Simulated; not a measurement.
The calculation's input:

```
crystal:
  lattice:
    - [-2.9109627507, 0.0, 0.0]
    - [-1.4554813754, -2.5209676916, 0.0]
    - [0.0, 0.0, 17.40499833]
  atoms:
    - { symbol: W, position: [0.6666666667, 0.6666666667, 0.4506856973] }
    - { symbol: W, position: [0.3333333333, 0.3333333333, 0.1264043622] }
    - { symbol: W, position: [0.3333333333, 0.3333333333, 0.9435038523] }
    - { symbol: W, position: [0.6666666667, 0.6666666667, 0.6192225172] }
    - { symbol: "N", position: [0.6666666667, 0.6666666667, 0.1903103028] }
    - { symbol: "N", position: [0.3333333333, 0.3333333333, 0.3867797567] }
    - { symbol: "N", position: [0.3333333333, 0.3333333333, 0.6831284578] }
    - { symbol: "N", position: [0.6666666667, 0.6666666667, 0.8795979117] }
    - { symbol: "N", position: [0.6666666667, 0.6666666667, 0.0421359523] }
    - { symbol: "N", position: [0.3333333333, 0.3333333333, 0.5349541073] }
basis:
  ecutwfc: 420
kpoints:
  mp_grid: { grid: [15, 15, 3] }
hamiltonian:
  xc: pbe
scf:
  occupations: { method: gaussian, width: 0.15 }
output:
  forces: true
  stress: true
  eigenvalues: true
  write_density: true
  write_potential: true
  elf: true
  volumetric_format: npy
```

Command:

```sh
dft run input.yaml --threads 2 --pin off --max-ram 5120MiB --backend cpu --events-out ev --progress --plain --runs-dir out
```

Below, planes, directions and counts refer to the conventional cell (a = 2.91 Å, b = 2.91 Å, c = 17.40 Å, α = 90.00°, β = 90.00°, γ = 120.00°).

Space group P3m1; a cell that goes back to a database of computed crystals (as listed there, or changed since), not necessarily the ambient phase; not relaxed (largest force 1.9 eV/Å); computed pressure about −4 GPa in this cell.

Method: DFT PBE, scalar-relativistic, plane waves, PAW.

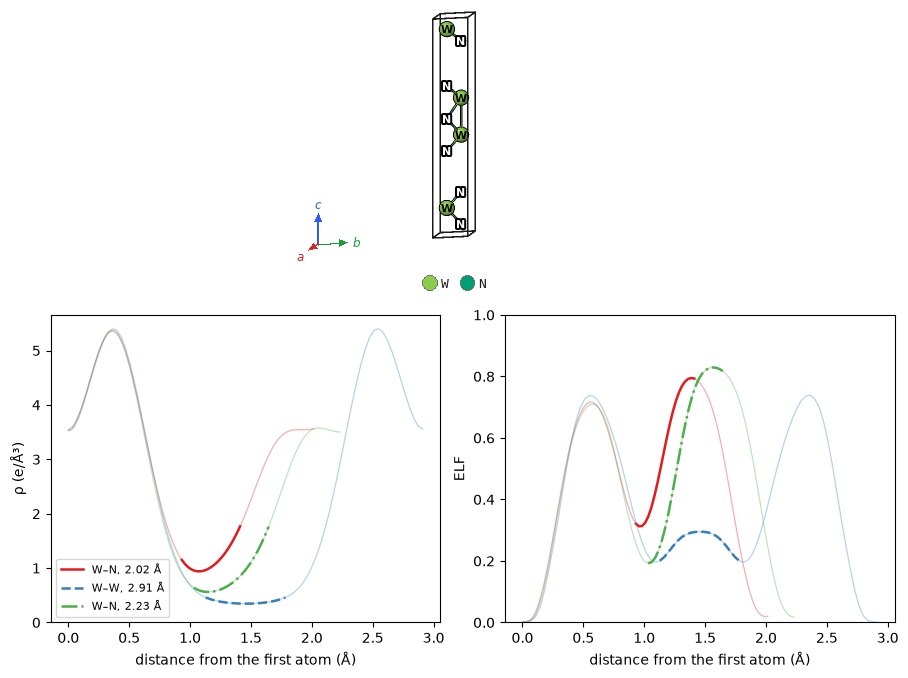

W₂N₃. Valence electron density and electron localisation function along straight lines between neighbouring atoms. Thin, pale parts lie inside the atomic spheres. The structure is drawn too.

Core electrons are frozen (PAW), and the valence fields are smoothed inside the atomic spheres.

What can be read from the curves?

W–N (2.02 Å): ρ at the midpoint is about 0.98 e/Å³; the ELF peaks at about 0.80 in the valence shell of N, 0.6 Å from its nucleus, and is about 0.30 at the midpoint.
W–W (2.91 Å): ρ at the midpoint is about 0.35 e/Å³; the ELF is about 0.30 at the midpoint: no shared electron pair shows on this line.
W–N (2.23 Å): ρ is about 0.57 e/Å³ halfway; the ELF peaks at about 0.85 in the valence shell of N, 0.7 Å from its nucleus, and is about 0.25 at the midpoint.

Cost: the PBE single point behind this (10 atoms in its input) took 13 s of wall time on 2 threads of virtual AMD Turin (Zen 5), with a peak memory of 0.67 GiB. The host was shared, and the program was a development build.
